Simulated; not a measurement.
This input was run:

```yaml
crystal:
  lattice:
    - [5.196, 0.0, 0.0]
    - [-2.598, 4.4998679981, 0.0]
    - [0.0, 0.0, 2.911]
  atoms:
    - { symbol: Ta, position: [0.0, 0.0, 0.0] }
    - { symbol: Ta, position: [0.6666666667, 0.3333333333, 0.5] }
    - { symbol: Ta, position: [0.3333333333, 0.6666666667, 0.5] }
    - { symbol: "N", position: [0.0, 0.39285, 0.0] }
    - { symbol: "N", position: [0.60715, 0.60715, 0.0] }
    - { symbol: "N", position: [0.39285, 0.0, 0.0] }
hamiltonian:
  xc: r2scan
  pseudopotentials: { kind: paw }
kpoints:
  mp_grid: { grid: [6, 6, 9] }
  band_path:
    path:
      - [[0.0, 0.0, 0.0], [0.5, 0.0, 0.0], [0.3333333333, 0.3333333333, 0.0], [0.0, 0.0, 0.0], [0.0, 0.0, 0.5], [0.5, 0.0, 0.5], [0.3333333333, 0.3333333333, 0.5], [0.0, 0.0, 0.5]]
      - [[0.5, 0.0, 0.5], [0.5, 0.0, 0.0]]
      - [[0.3333333333, 0.3333333333, 0.0], [0.3333333333, 0.3333333333, 0.5]]
    npoints: 14
scf:
  occupations: { method: fermi_dirac, width: 0.05 }
  n_extra_bands: 15
output:
  forces: true
  stress: true
  eigenvalues: true
  fatbands: false
```

System: TaN, space group P-62m, 6 atoms in the cell.

Computed with an electronic-structure code: r2SCAN, built-in PAW, no spin polarisation, no spin-orbit coupling, 6×6×9 k mesh, 500 eV cutoff, Fermi-Dirac smearing of 0.05 eV.

What does the calculation give for the electronic structure? The path is Γ–M–K–Γ–A–L–H–A|L–M|K–H.

A metal: 2 bands cross the Fermi level along this path. Bands cross the Fermi level on Γ–M, K–Γ, Γ–A, A–L and H–A, and not on M–K, L–H, L–M and K–H. At H the nearest levels lie 1.84 eV below and 2.68 eV above the Fermi level.

Spin-orbit coupling is left out, which matters for Ta. The PAW data sets were made with another functional.

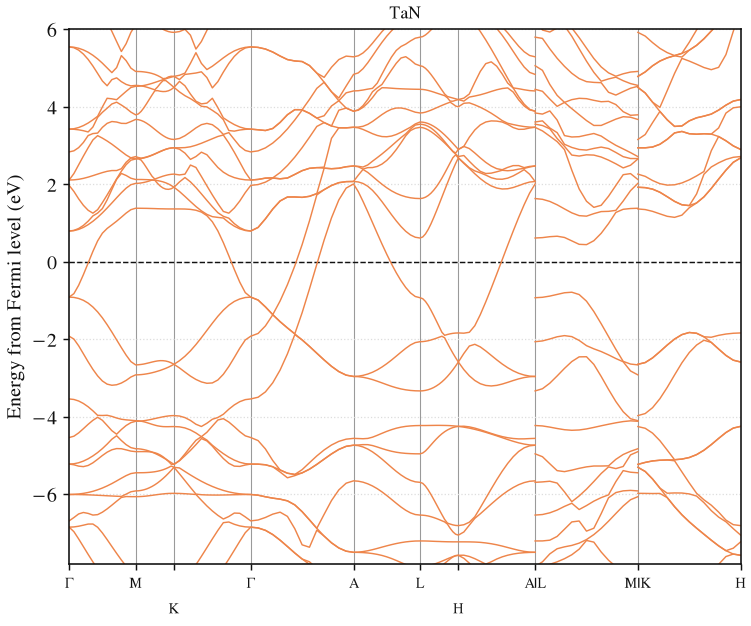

Band structure. Energies are counted from the Fermi level.

A run of the r2SCAN band structure behind this (6 atoms in its input) took 51 s of wall time on 2 threads of Arm Neoverse N1, with a peak memory of 0.57 GiB. Command: `dft run input.yaml --threads 2 --pin off --max-ram 5632MiB --backend cpu --events-out ev --progress --plain --runs-dir out`. The host was shared, so the time is rough. The program was a development build.
